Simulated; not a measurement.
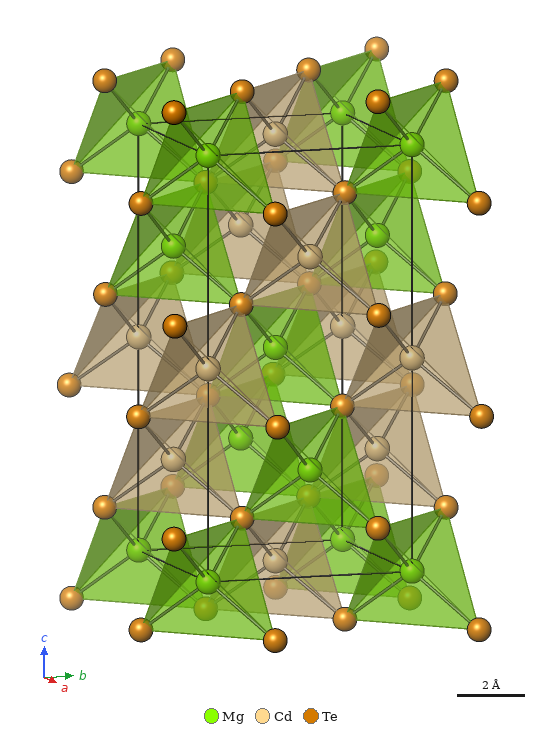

Crystal structure, polyhedral style, seen slightly off an axis. The parallelepiped is the conventional unit cell. A few atoms beyond the faces are included.

MgCdTe₂, chalcopyrite, space group I-42d (No. 122), a = 6.506 Å, b = 6.506 Å, c = 13.041 Å, α = 90.00°, β = 90.00°, γ = 90.00°. The model was built from a structure listed in the Materials Project. Earlier steps of the study, as a rule a relaxation of our own, may have changed the cell and positions, so they can lie some per cent off the listed ones. A calculation with the program used it as input.

This one geometry was computed with an electronic-structure code (DFT, plane waves, PAW) at five levels of theory: HSE06, r2SCAN, PBE, PBE0 and PBE with spin-orbit coupling. It was relaxed beforehand with r2SCAN.

Question: How does the band gap change with the level of theory?

Answer: PBE with spin-orbit coupling: a gap of 1.28 eV, direct; PBE: a gap of 1.54 eV, direct; r2SCAN: a gap of 2.10 eV, direct; HSE06: a gap of 2.38 eV, direct; PBE0: a gap of 3.00 eV, direct.

Question: Collect the results in a table.

Answer:
| level | cutoff (eV) | k-mesh of the run's cell | gap (eV) | pressure (GPa) |
| --- | --- | --- | --- | --- |
| HSE06 | 420 | 4×4×4 | 2.38 | 0.0 |
| r2SCAN | 500 | 6×6×6 | 2.10 | 0.0 |
| PBE | 420 | 6×6×6 | 1.54 | 0.9 |
| PBE0 | 420 | 4×4×4 | 3.00 | 0.0 |
| PBE with spin-orbit coupling | 420 | 6×6×6 | 1.28 | 0.9 |

Gaps are taken on the k-mesh or band path of each run.

Cost: 5 timed runs behind this (inputs of 8 atoms) took 45 s to 9.5 min of wall time each (median 3.4 min), on 4 threads of AMD EPYC 7R43 (Zen 3). For example: PBE band structure, 45 s; r2SCAN single point, 47 s; PBE0 single point, 8.5 min; HSE06 single point, 9.5 min. Each time covers all that its run computed. The hosts were shared, so the times are rough. The program was a development build.
